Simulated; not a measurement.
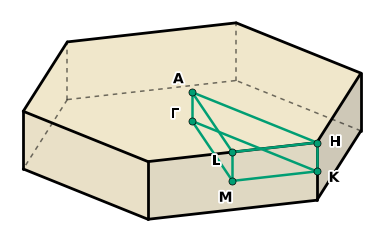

The figure shows the first Brillouin zone with its special points and a band path. Crystal: Cl, coordinates from a relaxation with the program, DFT PBE, scalar-relativistic, plane waves, PAW; the starting structure was generated, so it need not be a known form of this composition. Geometry calculated from the standardised cell; symmetry tolerance 0.002 Å.

Labels and path follow the convention of Hinuma et al. (2017), as computed by seekpath.

What lattice type do the shape and the labels point to?

Answer. A primitive hexagonal lattice (hP; extended symbol hP2). The zone is a hexagonal prism in its combinatorial type: 8 faces (6 with 4 edges, 2 with 6 edges), 18 edges, 12 vertices.

In which order does the conventional band path visit the special points?

Answer. Γ–M–K–Γ–A–L–H–A | L–M | H–K

Timing: the PBE cell relaxation behind this (8 atoms in its input) took 42 s of wall time on one thread (processor not recorded). The program was a development build.
